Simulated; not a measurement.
A series of calculations on EuFe2As2

**1. Relaxation**

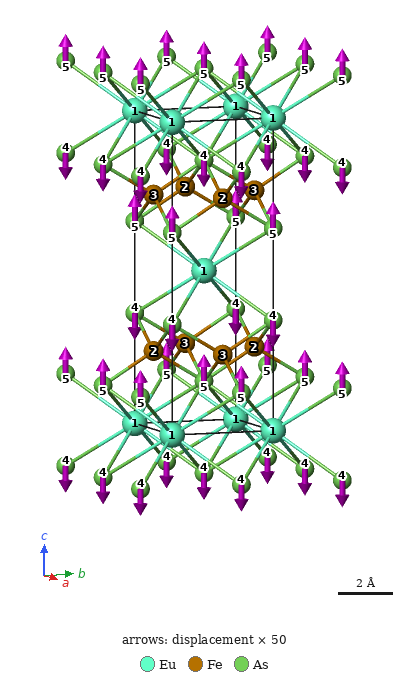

This is a relaxation of crystalline EuFe₂As₂ (built on the EuFe2As2-type type). The starting structure is drawn; purple arrows show the displacements (the part carried along by the change of the cell is left out), 50 times their true length.

Style: ball-and-stick. Shown: the conventional cell (2 times the calculation's cell), slightly off an axis. Lengths and directions refer to the drawn axes.

Case: volume × 1.070.

The calculation used DFT PBE+U, scalar-relativistic, plane waves, PAW. (plane-wave cutoff 420 eV; k-point mesh 6 × 6 × 6; occupations gaussian; smearing width 0.05 eV; U Eu 6.0 eV; collinear spin; cell relaxed at fixed volume; force threshold 0.01 eV/Å; at most 40 steps)

Q: Atoms of which element are displaced furthest, and by how much?

A: Arsenic: up to 0.020 Å, against 0.000 Å for iron.

Q: Describe the change and its energy.

A: The energy falls by 1.6 meV per atom in 3 accepted moves (4 points after the start). The largest force component goes from 0.24 to 0.0076 eV/Å. Pressure: −5.08 GPa at the start and −4.12 GPa at the end. At 1 point the geometry stayed and the basis and grid were re-selected for the new cell (energy shift of less than 0.05 meV per atom at most each time). The largest moves relative to the cell, 0.020 Å, are those of As4 and As5. As5 goes along +c. Fe and Eu stay in place. The drawn cell changes at constant volume: a = b 4.018 → 3.993 Å (−0.6 %), c 11.755 → 11.905 Å (+1.3 %). Near-neighbour distances that change, for instance: Fe2–As4 2.344 → 2.331 Å, Eu1–As4 3.327 → 3.334 Å. The space group stays I4/mmm (No. 139).

**2. Relaxation**

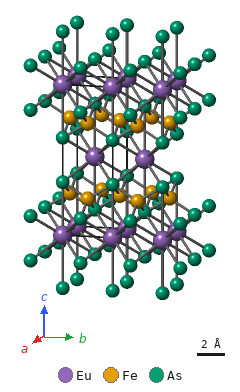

Starting structure of solid EuFe2As2 (built on the EuFe2As2-type type) (coarse preliminary run). A ball-and-stick model of the conventional cell (2 times the calculation's cell), repeated 1 × 2 × 1 with one cell outlined, seen slightly off an axis. Lengths and directions refer to the drawn axes.

Case: volume 18.230 Å^3/atom.

Computed with DFT PBE+U, scalar-relativistic, plane waves, PAW.

The input:
```yaml
crystal:
  lattice:
    - [0.0, 2.7965555024, 5.8274716186]
    - [2.7966116838, 0.0, 5.8274716186]
    - [2.7966116838, 2.7965555024, 0.0]
  atoms:
    - { symbol: Eu, position: [0.0, 0.0, 0.0], spin: 7.64 }
    - { symbol: Fe, position: [0.75, 0.75, 0.75], spin: -0.1 }
    - { symbol: Fe, position: [0.25, 0.25, 0.25], spin: -0.1 }
    - { symbol: As, position: [0.3523301627, 0.3523301627, 0.6476698373] }
    - { symbol: As, position: [0.6476698373, 0.6476698373, 0.3523301627] }
basis:
  ecutwfc: 420
  ecutrho_ratio: 4
kpoints:
  mp_grid: { grid: [6, 6, 6] }
hamiltonian:
  xc: pbe
  hubbard:
    sites:
      - { species: Eu, l: f, u_eff: 6.0, starting_ns: start.occupation_matrices }
    ns_hold: { iters: 6 }
scf:
  occupations: { method: gaussian, width: 0.05 }
  lower_state_search: "off"
output:
  forces: true
  stress: true
  eigenvalues: true
  populations: true
magnetization:
  spin_polarized: true
relax:
  f_tol: 0.01
  max_steps: 40
  cell: { stress_tol: 0.1, fix: [volume] }
```

Run as
```bash
dft run input.yaml --threads 4 --pin off --max-ram 7168MiB --backend cpu --events-out ev --progress --plain --runs-dir out
```

> Predict the outcome.

Over 2 accepted moves (3 points after the start) the energy falls by 0.9 meV per atom. Largest force component: 0.19 eV/Å at the start, 0.0095 eV/Å at the end. The pressure goes from −0.99 to −1.77 GPa. The SCF was repeated once at an unchanged geometry on a basis and grid sized afresh for the cell, which shifted the energy by less than 0.05 meV per atom at most. The largest moves relative to the cell, 0.015 Å, are those of As4 and As5. As4 goes along +c. Fe and Eu stay in place. The drawn cell changes at constant volume: a = b 3.955 → 3.972 Å (+0.4 %), c 11.655 → 11.554 Å (−0.9 %). Some distances before and after: Eu1–As4 4.106 → 4.085 Å, Fe2–As4 2.309 → 2.319 Å, Eu1–As4 (another image) 3.284 → 3.279 Å. The space group stays I4/mmm (No. 139). Cost: 42 s on 4 threads of Arm Neoverse V2 (shared host), peak memory 0.88 GiB.

After the run, drawn alike:

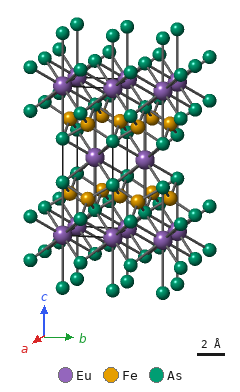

**3. Distortion**

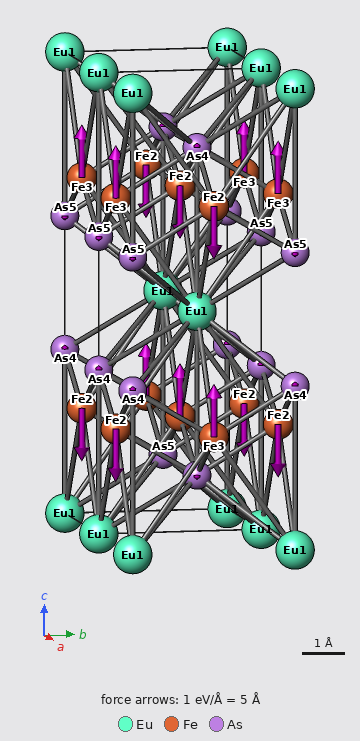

A changed version of solid EuFe$_{2}$As$_{2}$ (built on the EuFe2As2-type type), with the computed forces as purple arrows. Besides, the cell is strained by +1.5 % along b, −1.5 % along a, none along the third axis (volume 0.0 %). Style: ball-and-stick. Shown: the conventional cell (2 times the calculation's cell), repeated 2 × 1 × 1 with one cell outlined, slightly off an axis. Lengths and directions refer to the drawn axes.

Theory: DFT PBE+U, scalar-relativistic, plane waves, PAW. Settings: plane-wave cutoff 420 eV; k-point mesh 6 × 6 × 6; occupations gaussian; smearing width 0.05 eV; U Eu 6.0 eV; collinear spin.

> How do the forces relate to the distortion?

The atoms keep their fractional coordinates. No relaxation follows. Near-neighbour distances before and after: As–Fe 2.311 → 2.285 to 2.336 Å, Eu–Fe 3.447 → 3.429 to 3.464 Å. The space group (tolerance 0.01 Å) goes from I4/mmm (No. 139) to Immm (No. 71). It costs 4.6 meV per atom. The pressure goes from 0.0 to 0.1 GPa. The principal stresses (compression positive) are 2.8 GPa along a, 0.1 GPa along c, −2.7 GPa along b. The largest forces, 0.26 eV/Å, act on Fe2 and Fe3; on Fe3 it points along +c. The absolute magnetisation stays at 7.39 μB per cell.
